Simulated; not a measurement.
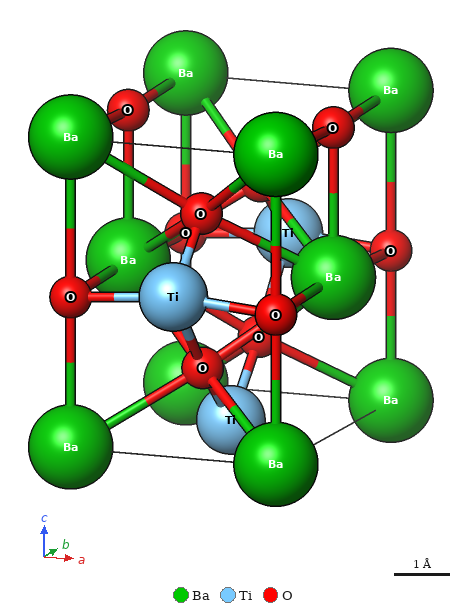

The starting point is a crystal of BaTiO3 (set up in Amm2). Style: ball-and-stick. Shown: the cell of the calculation, slightly off an axis.

All numbers below come from DFT PBE+U, scalar-relativistic, plane waves, PAW. Set-up: plane-wave cutoff 420 eV; k-point mesh 6 × 4 × 4; occupations gaussian; smearing width 0.02 eV; U Ti 4.0 eV; no spin polarisation.

Now this is done to it. Uniaxial strain along a, +2.0 %, is applied. The b and c axes and the atoms are relaxed.

Input file:
```yaml
crystal:
  lattice:
    - [4.0873255866, 0.0, 0.0]
    - [0.0, 5.7184541153, 0.0]
    - [0.0, 0.0, 5.745092692]
  atoms:
    - { symbol: Ba, position: [0.0, 0.5, 0.5048291909] }
    - { symbol: Ba, position: [0.0, 0.0, 0.0048291909] }
    - { symbol: Ti, position: [0.5, 0.5, 0.0166595134] }
    - { symbol: Ti, position: [0.5, 0.0, 0.5166595134] }
    - { symbol: O, position: [0.5, 0.7445768158, 0.2350938298] }
    - { symbol: O, position: [0.5, 0.2554231842, 0.2350938298] }
    - { symbol: O, position: [0.0, 0.5, 0.988223636] }
    - { symbol: O, position: [0.5, 0.2445768158, 0.7350938298] }
    - { symbol: O, position: [0.5, 0.7554231842, 0.7350938298] }
    - { symbol: O, position: [0.0, 0.0, 0.488223636] }
basis:
  ecutwfc: 420
kpoints:
  mp_grid: { grid: [6, 4, 4] }
hamiltonian:
  xc: pbe
  hubbard: { sites: [{ species: Ti, l: d, u_eff: 4.0 }] }
scf:
  occupations: { method: gaussian, width: 0.02 }
output:
  forces: true
  stress: true
  eigenvalues: true
relax:
  adjacent_minimum: "off"
  f_tol: 0.008
  max_steps: 40
  cell: { stress_tol: 0.015, fix: [a, angles] }
```

Command:
```bash
dft run input.yaml --threads 1 --pin off --max-ram 2560MiB --backend cpu --events-out ev --progress --plain --runs-dir out
```

Q: What is the effect?

A: The volume changes by +0.4 %, with a 4.007 → 4.087 Å (+2.0 %), b 5.747 → 5.706 Å (−0.7 %), c 5.774 → 5.725 Å (−0.8 %). The largest moves relative to the cell, 0.016 Å, are those of Ti3, Ti4, O7 and O10. O7 goes along +c. By element the largest moves are O 0.016 Å, Ti 0.016 Å, Ba 0.009 Å. Some distances before and after: Ba–O 2.983 → 2.932 Å, O–Ti 2.190 → 2.152 Å, O–Ti 2.010 → 2.048 Å, Ba–O 2.875 → 2.854 Å. The space group stays Amm2 (No. 38). Energy change: +3.0 meV per atom. Pressure: 0.0 GPa before, −1.2 GPa after. The principal stresses (compression positive) are −3.6 GPa along a and none across it.

The changed structure in the same view:

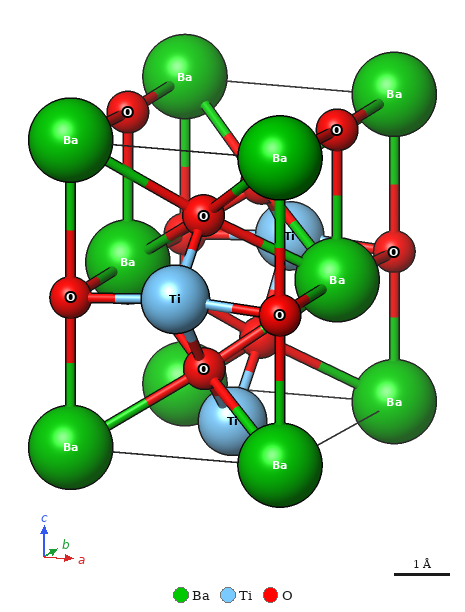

Wall-clock times with 10 atoms in the input, where recorded: PBE+U single point, 33 s; PBE+U cell relaxation, 4.5 min. They ran on one thread of Arm Neoverse V2. Each time covers all that its run computed. The hosts were shared with other jobs. The program was a development build.
